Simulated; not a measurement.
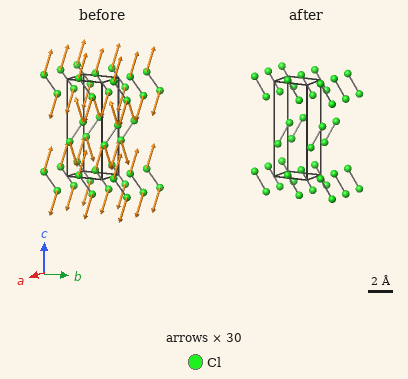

The structure of solid Cl (set up in Cmce) before (left) and after (right) a relaxation, at one scale. The orange arrows give the displacements (the part carried along by the change of the cell is left out), magnified 30 times.

The picture is a ball-and-stick view of the cell of the calculation, repeated 2 × 2 × 1 with one cell outlined, seen slightly off an axis.

Computed with DFT PBE+D3(BJ), scalar-relativistic, plane waves, PAW. Set-up: plane-wave cutoff 420 eV; k-point mesh 8 × 8 × 4; occupations gaussian; smearing width 0.02 eV; no spin polarisation; cell and atoms relaxed; force threshold 0.005 eV/Å; at most 80 steps.

> Describe what moved and what it gained.

Over 7 accepted moves (10 points after the start) the energy falls by 54.4 meV per cell of the calculation. Largest force component: 0.1 eV/Å at the start, 0.0019 eV/Å at the end. Pressure: −0.51 GPa at the start and 0.00 GPa at the end. The line search rejected the trial steps at points 5, 8 of the run, counted from 0. At 1 point the geometry stayed and the basis and grid were re-selected for the new cell (energy shift of 0.1 meV per cell of the calculation at most each time). The largest moves relative to the cell, 0.075 Å, are those of Cl atoms. The drawn cell changes as follows: a = b 3.841 → 3.873 Å (+0.8 %), c 8.260 → 8.092 Å (−2.0 %), γ 71.4° → 63.4°; the volume changes by −6.0 %. Among the contacts that change: Cl–Cl 2.021 → 2.033 Å. The space group stays Cmce (No. 64). Cost: 2.9 min on 1 thread of Arm Neoverse N1 (shared host), peak memory 0.41 GiB.
